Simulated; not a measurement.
# Single-point calculation, with input and output: Ga8Sb8CO (part 1 of 2)

The run: single-point calculation of Ga8Sb8CO (slab, 18 atoms in the cell). Method and program: DFT PBE+D3(BJ), scalar-relativistic, plane waves, PAW, no spin polarisation.

The structure derives from an entry of the Crystallography Open Database. It belongs to a series of runs on one base structure; here: the whole at its places in the relaxed adsorbed structure. Figures and captions count atoms from 1; the log counts them from 0 in places.

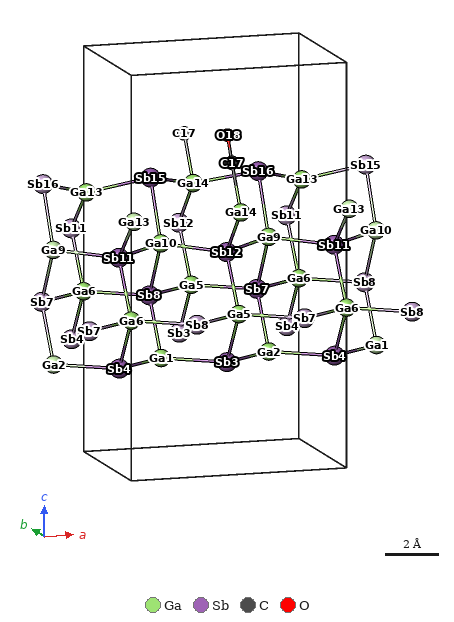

The input geometry (ball-and-stick view of the cell of the calculation, with the vacuum cut short, seen slightly off an axis; neighbours outside the cell are drawn fainter; atoms are numbered from 1 in the order of the input). An atom can appear more than once, as a periodic image.

Input file:
```yaml
crystal:
  lattice:
    - [8.6680824752, 0.0, 0.0]
    - [0.0, 6.1292598981, 0.0]
    - [0.0, 0.0, 24.5010618564]
  atoms:
    - { symbol: Ga, position: [0.25, 0.5, 0.3265164607] }
    - { symbol: Ga, position: [0.75, 0.5, 0.3265164607] }
    - { symbol: Sb, position: [0.5, 0.25, 0.3265164607] }
    - { symbol: Sb, position: [0.0, 0.25, 0.3265164607] }
    - { symbol: Ga, position: [0.5, 0.0, 0.4149624485] }
    - { symbol: Ga, position: [0.0, 0.0, 0.4149624485] }
    - { symbol: Sb, position: [0.75, 0.75, 0.4149624485] }
    - { symbol: Sb, position: [0.25, 0.75, 0.4149624485] }
    - { symbol: Ga, position: [0.7504490077, 0.509372203, 0.5092819848] }
    - { symbol: Ga, position: [0.2497541917, 0.5091016408, 0.5093384264] }
    - { symbol: Sb, position: [6.42063e-05, 0.2583707742, 0.5033429702] }
    - { symbol: Sb, position: [0.5001406635, 0.2593039984, 0.5019653783] }
    - { symbol: Ga, position: [0.0003114902, -0.0569371219, 0.5756429253] }
    - { symbol: Ga, position: [0.5001322709, -0.0410176613, 0.5793841361] }
    - { symbol: Sb, position: [0.2500080621, 0.7239633455, 0.6043560419] }
    - { symbol: Sb, position: [0.7504363356, 0.7242101942, 0.6043158998] }
    - { symbol: C, position: [0.5021436574, 1.1557057548, 0.649567977] }
    - { symbol: O, position: [0.5038390613, 1.2551626337, 0.6890016376] }
basis:
  ecutwfc: 420
kpoints:
  mp_grid: { grid: [2, 3, 1] }
hamiltonian:
  xc: pbe
  dispersion: d3bj
scf:
  occupations: { method: gaussian, width: 0.1 }
output:
  forces: true
  eigenvalues: true
  write_density: true
  volumetric_format: npy
efield:
  axis: 3
  dipole_correction: true
  ramp_width: 0.04
```

Hardware: 4 threads of Arm Neoverse V1, 24 GiB of memory available, shared host.

Run as:
```bash
dft run input.yaml --threads 4 --pin off --max-ram 10240MiB --backend cpu --events-out ev --progress --plain --runs-dir out
```

The program's output:
```
Engine: dft, aarch64-unknown-linux-gnu
Pseudopotentials: kind: paw
Pseudopotential: Ga, paw, valence charge 13, recommended cutoff 420 eV (normal), Ga.paw
Pseudopotential: Sb, paw, valence charge 15, recommended cutoff 420 eV (normal), Sb.paw
Pseudopotential: C, paw, valence charge 4, recommended cutoff 420 eV (normal), C.paw
Pseudopotential: O, paw, valence charge 6, recommended cutoff 420 eV (normal), O.paw
Functional definition: PBE
  parameter kappa = 0.804
  parameter beta = 0.06672455060314922
  exchange = pbe_x(kappa = kappa, mu = beta*pi^2/3)
  correlation = pbe_c(beta = beta)
Crystal: 18 atoms, lattice volume = 1301.715 Å³
Basis set: ecut = 420 eV, 25449 PW (Γ), exchange–correlation on 120×90×360 points (8 copies of the dense FFT grid, shifted against one another)
Bands: 141, of which v1, the nominal top of the filled ones, is band 117 counted from 1 (116 counted from 0)
Symmetry: 1 space group operations
Space group: P1 (ITA 1), of the structure as read, at distance tolerance 1.1e-4 Å
k-points: 4 of 6 (time reversal used)
Non-local potential: Ga, projectors of the file, l = 0: 2, l = 1: 2, l = 2: 3, l = 3: 1
Non-local potential: Sb, projectors of the file, l = 0: 2, l = 1: 2, l = 2: 2, l = 3: 2
Non-local potential: C, projectors of the file, l = 0: 2, l = 1: 2, l = 2: 1
Non-local potential: O, projectors of the file, l = 0: 2, l = 1: 2, l = 2: 1
PAW form: soft (Blöchl's): semilocal exchange-correlation on the pseudo side does not see the compensation charge
PAW one-centre angular grid: Ga, 590 points (default); XC on 64 Gauss nodes
PAW one-centre angular grid: Sb, 590 points (default); XC on 64 Gauss nodes
PAW one-centre angular grid: C, 110 points (default); XC on 64 Gauss nodes
PAW one-centre angular grid: O, 110 points (default); XC on 64 Gauss nodes
Initial density: superposition of atomic densities (neutral atoms: chi_scale 0, normalization atom), corrected by the library's trained network
Initial wavefunctions: pseudopotential atomic-orbital guess
Functional: x = pbe(κ = 0.804, μ = 0.2195149727645171), c = pbe(β = 0.06672455060314922)
SCF iter   1: F=—  HF=-82959.080351 eV  |F-HF|=—  |Δ(HF+E_count)|=         —  Δρ=2.60e-3  dr2=2.67e-1  ethr=1.77e-3  p=-0.052 e·Å  D=-7.18e-3 V/Å  ΔV_dip=0.18 eV  dr2_dipole=6.26e-3  V_vac-E_F(+/−)=4.67/4.49 eV  ⟨swp⟩=6.5  Hψ=2379  notcnv=0  defer=9
efield: sawtooth ramp at fractional position 0.9878 (placed from the atoms, in the widest stretch of the axis that holds none; the zero of the levels goes with the place), width 0.0400; the density the first Hamiltonian is built on has a dipole p = -0.052 e·Å; the dipole correction subtracts the counter field D = -7.18e-3 V/Å, which shifts the + side's vacuum level by +0.18 eV against the − side's; the planar-averaged density in the ramp window peaks in size at 9.9e-6 e/Å³
preconditioner: auto → Resta (q_TF=auto, 2.050 Å⁻¹)  ε∞=1.9  [insulator: Δε(μ)=0.404 eV  Ē_g=13.037 eV  σ=0.100 eV  W_gap=0.99  n_scr=172 (ndim 8)  ℏωp=12.7 eV  f_vac=0.584  D(μ)=0.12/eV (n_scr^D=0)  ε∞_Penn≈1.9  vacuum switching on, ρ_ref=1.2e-2 e/Å³]
SCF iter   2: F=—  HF=-82959.035259 eV  |F-HF|=—  |Δ(HF+E_count)|=   4.51e-2  Δρ=1.99e-3  dr2=8.45e-2  ethr=1.14e-4  p=0.073 e·Å  D=1.02e-2 V/Å  ΔV_dip=-0.25 eV  dr2_dipole=1.24e-2  V_vac-E_F(+/−)=4.22/4.47 eV  ⟨swp⟩=2.8  Hψ=997  notcnv=0  defer=55
SCF iter   3: F=—  HF=-82959.038145 eV  |F-HF|=—  |Δ(HF+E_count)|=   2.89e-3  Δρ=9.37e-4  dr2=1.23e-1  ethr=3.61e-5  p=-0.008 e·Å  D=-1.10e-3 V/Å  ΔV_dip=0.03 eV  dr2_dipole=6.98e-2  V_vac-E_F(+/−)=4.42/4.39 eV  ⟨swp⟩=2.0  Hψ=979  notcnv=0  defer=48
SCF iter   4: F=—  HF=-82959.028779 eV  |F-HF|=—  |Δ(HF+E_count)|=   9.37e-3  Δρ=6.28e-4  dr2=2.42e-2  ethr=3.61e-5  p=0.079 e·Å  D=1.10e-2 V/Å  ΔV_dip=-0.27 eV  dr2_dipole=4.84e-3  V_vac-E_F(+/−)=4.20/4.47 eV  ⟨swp⟩=2.0  Hψ=574  notcnv=0  defer=48
SCF iter   5: F=—  HF=-82959.027680 eV  |F-HF|=—  |Δ(HF+E_count)|=   1.10e-3  Δρ=3.28e-4  dr2=4.08e-3  ethr=1.03e-5  p=0.080 e·Å  D=1.11e-2 V/Å  ΔV_dip=-0.27 eV  dr2_dipole=6.82e-4  V_vac-E_F(+/−)=4.16/4.43 eV  ⟨swp⟩=1.0  Hψ=652  notcnv=0  defer=48
SCF iter   6: F=—  HF=-82959.028045 eV  |F-HF|=—  |Δ(HF+E_count)|=   3.65e-4  Δρ=1.43e-4  dr2=5.13e-4  ethr=1.75e-6  p=0.085 e·Å  D=1.18e-2 V/Å  ΔV_dip=-0.29 eV  dr2_dipole=9.10e-5  V_vac-E_F(+/−)=4.14/4.43 eV  ⟨swp⟩=2.0  Hψ=646  notcnv=0  defer=48
SCF iter   7: F=—  HF=-82959.028227 eV  |F-HF|=—  |Δ(HF+E_count)|=   1.83e-4  Δρ=4.53e-5  dr2=4.05e-5  ethr=2.19e-7  p=0.086 e·Å  D=1.19e-2 V/Å  ΔV_dip=-0.29 eV  dr2_dipole=1.92e-6  V_vac-E_F(+/−)=4.13/4.42 eV  ⟨swp⟩=2.0  Hψ=596  notcnv=0  defer=48
SCF iter   8: F=—  HF=-82959.028287 eV  |F-HF|=—  |Δ(HF+E_count)|=   5.95e-5  Δρ=1.59e-5  dr2=3.51e-6  ethr=1.73e-8  p=0.086 e·Å  D=1.20e-2 V/Å  ΔV_dip=-0.29 eV  dr2_dipole=3.20e-11  V_vac-E_F(+/−)=4.13/4.42 eV  ⟨swp⟩=2.0  Hψ=811  notcnv=0  defer=48
SCF iter   9: F=—  HF=-82959.028290 eV  |F-HF|=—  |Δ(HF+E_count)|=   3.18e-6  Δρ=7.09e-6  dr2=7.90e-7  ethr=1.50e-9  p=0.086 e·Å  D=1.19e-2 V/Å  ΔV_dip=-0.29 eV  dr2_dipole=5.20e-9  V_vac-E_F(+/−)=4.13/4.42 eV  ⟨swp⟩=2.0  Hψ=814  notcnv=0  defer=48
SCF iter  10: F=—  HF=-82959.028291 eV  |F-HF|=—  |Δ(HF+E_count)|=   1.18e-6  Δρ=3.59e-6  dr2=3.16e-7  ethr=3.38e-10  p=0.086 e·Å  D=1.19e-2 V/Å  ΔV_dip=-0.29 eV  dr2_dipole=7.18e-9  V_vac-E_F(+/−)=4.13/4.42 eV  ⟨swp⟩=2.0  Hψ=814  notcnv=0  defer=48
SCF iter  11: F=-82959.028291 eV  HF=-82959.028291 eV  |F-HF|=3.44e-8  |Δ(HF+E_count)|=   1.50e-7  Δρ=1.41e-6  dr2=2.76e-8  ethr=4.27e-11  p=0.086 e·Å  D=1.19e-2 V/Å  ΔV_dip=-0.29 eV  dr2_dipole=1.65e-10  V_vac-E_F(+/−)=4.13/4.42 eV  ⟨swp⟩=13.2  Hψ=2847  notcnv=0
SCF 1 converged in 11 iterations: F = -82959.028291 eV  dr2 = 2.76e-8
  greatest PAW one-centre occupation: 0.996 electrons in one spin orbital (limit 2), on the Sb atom at site 15 (counted from 0), in its partial waves of l = 2
```

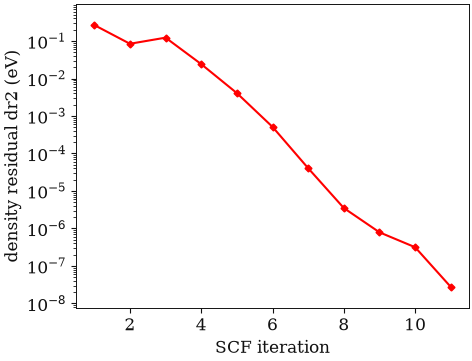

Convergence of the self-consistent field: density residual dr2 against the SCF iteration. The residual falls almost steadily, with no more than small rises.

```
SCF converged after 11 iterations
Free energy (F): -82959.028291 eV
Harris-Foulkes:  -82959.028291 eV  (|F-HF|=3.44e-8)
Internal energy: -82959.025848 eV  (E = F + TS)
E sigma→0 (E₀):  -82959.027070 eV
Entropy (-TS):   -0.002443 eV (-0.136 meV/atom)
Fermi energy:    0.121129 eV
Dipole field:    D = 0.011928 V/Å  (p = 0.085808 e·Å, saw-weighted, corrected)
Work function:   Φ+ = 4.1279 eV   Φ− = 4.4202 eV
Levels:          The Fermi level and band energies are counted from a zero that moves with the ramp; work functions are not
--- Per-component energies (eV) ---
  E_band       = -3879.004343
  E_kinetic    = 2829.823896
  E_local      = -183682.177464  (includes V_loc(G=0)·N_el)
  E_nonlocal   = 6367.824712
  E_hartree    = 89627.734792
  E_xc         = -1771.460847
  E_vxc        = -1372.039504  (∫ρ·V_xc dr)
  E_paw        = -52765.681027  (= ΣΔE_a)
  E_vpaw       = -7280.542169  (= ΣTr[D̂ρ^β])
  E_aug_tail   = 0.001479  (compensation charges beyond the density's cutoff)
  E_efield     = 0.000512  (sawtooth field / dipole correction)
  E_vefield    = 2.658577  (∫n·V_field dr)
  E_ewald      = 56438.874997
  E_disp       = -3.966899  (pairwise vdW)
  E_smearing   = -0.002443  (= −TS)
  E_closure    = 0.000000  (closes the sum)
  Σ components = -82959.028291   (vs F -82959.028291, Δ=0.00e0)
--- Forces (eV/Å), atoms counted from 1 ---
  atom   1  Ga     0.00169033    -0.64033482     0.95801925
  atom   2  Ga    -0.00148126    -0.64073003     0.95711757
  atom   3  Sb     0.00022090    -0.00352229    -1.13951719
  atom   4  Sb     0.00009637     0.02909198    -1.14409232
  atom   5  Ga    -0.00020419     0.27351072     0.23536287
  atom   6  Ga     0.00093663     0.29016275     0.29995239
  atom   7  Sb    -0.00452029     0.34742034    -0.08524920
  atom   8  Sb     0.00555825     0.34339809    -0.07976790
  atom   9  Ga    -0.00206112    -0.00219792     0.00319152
  atom  10  Ga     0.00259995     0.00230805    -0.00580525
  atom  11  Sb     0.00086967     0.00006248     0.00144250
  atom  12  Sb     0.00051380    -0.00197592    -0.00277241
  atom  13  Ga    -0.00281669    -0.00058221     0.00326145
  atom  14  Ga     0.00100938     0.00054374    -0.00096492
  atom  15  Sb     0.00054232     0.00438940     0.00283376
  atom  16  Sb     0.00478252    -0.00170342    -0.00264817
  atom  17  C     -0.01015913    -0.00349916    -0.00688055
  atom  18  O      0.00242304     0.00364062     0.00657679
  max |Σ_I F_I| component: 6.02e-5 eV/Å
--- Band table (eV) ---
  k-point 0: bands = ["-28.7131", "-28.6943", "-28.6931", "-28.6910", "-28.6893", "-28.6881", "-28.6872", "-28.6810", "-28.6792", "-28.6692", "-28.6682", "-28.6670", "-28.6665", "-28.6662", "-28.6647", "-28.6559", "-28.6441", "-28.6431", "-28.6237", "-28.6154", "-28.4645", "-28.4601", "-28.4526", "-28.4496", "-28.4252", "-28.4219", "-28.4095", "-28.4067", "-28.3974", "-28.3945", "-28.2254", "-28.2187", "-28.2151", "-28.2098", "-28.1302", "-28.1189", "-28.1040", "-28.0960", "-28.0846", "-28.0750", "-25.2813", "-15.1168", "-15.1056", "-15.0570", "-15.0504", "-15.0463", "-15.0353", "-15.0305", "-15.0281", "-15.0102", "-14.9945", "-14.9898", "-14.9831", "-14.9680", "-14.9609", "-14.9516", "-14.9420", "-14.9389", "-14.9330", "-14.9209", "-14.9195", "-14.9173", "-14.9165", "-14.9127", "-14.9071", "-14.9048", "-14.9021", "-14.8884", "-14.8864", "-14.8807", "-14.8796", "-14.8351", "-14.8275", "-14.8257", "-14.8151", "-14.8145", "-14.7947", "-14.7813", "-14.7759", "-14.7728", "-14.7648", "-11.0299", "-10.5940", "-10.0201", "-9.5379", "-9.4595", "-9.1943", "-8.8618", "-8.7832", "-8.6318", "-7.9201", "-7.8780", "-7.7413", "-6.3632", "-6.1830", "-5.8402", "-5.5552", "-5.5322", "-4.8148", "-3.8407", "-3.0616", "-2.9628", "-2.6369", "-2.5524", "-2.4328", "-2.1740", "-2.1648", "-2.0969", "-1.9633", "-1.8558", "-1.4061", "-1.2141", "-1.1568", "-0.5541", "-0.4378", "-0.2804", "-0.0248", "0.3425", "0.4839", "0.9441", "1.1779", "1.2222", "1.2976", "1.5136", "1.7363", "1.8465", "1.9925", "2.3647", "2.4478", "2.5076", "2.7121", "2.8837", "3.3496", "3.4888", "3.6097", "3.6539", "4.0285", "4.1170", "4.2070", "4.3161", "4.4251"]
```

Time and hardware: the PBE+D3(BJ) single point behind this (18 atoms in its input) needed 34 s of wall time on 4 threads of Arm Neoverse V1. The machine was shared, so the time is rough. The program was a development build.
